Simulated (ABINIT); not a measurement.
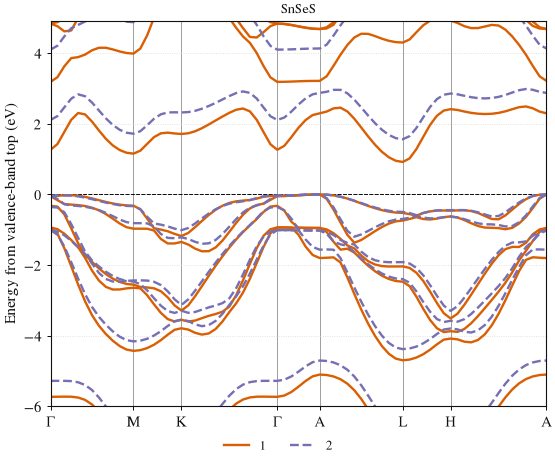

Band structures of SnSeS, space group P3m1 (No. 156), 3 atoms in the cell (a = 3.760 Å, c = 6.364 Å (hexagonal axes)), by two methods on the same cell. Each is counted from its own valence-band top.

Which curve is which? The methods: TB-mBJ, PBEsol.

Answer. 1 is PBEsol; 2 is TB-mBJ. PBEsol gives a gap of 0.92 eV along the path and TB-mBJ gives a gap of 1.56 eV along the path.

Settings. PBEsol: JTH PAW PBE v2.0, no spin polarisation, no spin-orbit coupling, 8×8×4 k mesh, 599 eV cutoff, Fermi-Dirac smearing of 0.05 eV (ABINIT 10.8.3 (patched build)). TB-mBJ: JTH PAW LDA v2.0, no spin polarisation, no spin-orbit coupling, 7×7×3 k mesh, 707 eV cutoff, Fermi-Dirac smearing of 0.05 eV (ABINIT).

The PAW data sets were made with another functional. Spin-orbit coupling is left out, which matters for Sn and Se. The cell comes from a database of computed structures, and whether it is the stable form of this composition wasn't checked. TB-mBJ: the constant c of TB-mBJ comes from the pseudo density here, which moves gaps by up to 0.3 eV between sets of potentials. LDA, GGA and most meta-GGA functionals understate gaps.

Wall-clock times with 3 atoms in the input: PBEsol band structure, 1.8 min on one thread of AMD EPYC 7R13 (Zen 3); TB-mBJ band structure, 15 min on one thread of Intel Xeon Platinum 8488C (Sapphire Rapids). Launch command: `abinit run.abi > log 2>&1`. This isn't a like-for-like benchmark. The hosts were shared with other jobs.
